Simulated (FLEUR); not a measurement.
CdAs2

```
Cd As
1.0
     8.03812    0.00000    0.00000
     0.00000    8.03812    0.00000
     0.00000    0.00000    4.72563
Cd As
4 8
Direct
  0.00000 0.00000 0.00000
  0.50000 0.50000 0.50000
  0.00000 0.50000 0.25000
  0.50000 0.00000 0.75000
  0.25000 0.06171 0.37500
  0.75000 0.56171 0.87500
  0.06171 0.25000 0.62500
  0.56171 0.75000 0.12500
  0.25000 0.43829 0.87500
  0.75000 0.93829 0.37500
  0.43829 0.25000 0.12500
  0.93829 0.75000 0.62500
```

Space group I4₁22; a structure from a database of computed crystals, not necessarily the ambient phase.

Theory: Kohn-Sham DFT of a periodic cell, LDA, all-electron (FLEUR MaX-R8.1 (later development tree)).

What can the converged electron density tell about the bonding?

As–As (2.44 Å): ρ is about 0.55 e/Å³ halfway.

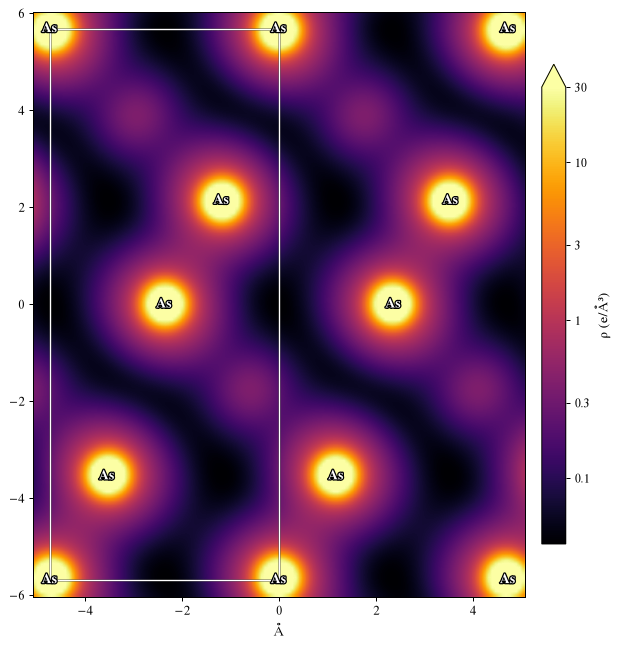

Computed electron density on the (11̄0) plane of the conventional cell. 

Time and hardware: the LDA band structure behind this (6 atoms in its input) took 18 min (wall time) on 4 MPI ranks of Arm Neoverse V2. The host was shared with other jobs.
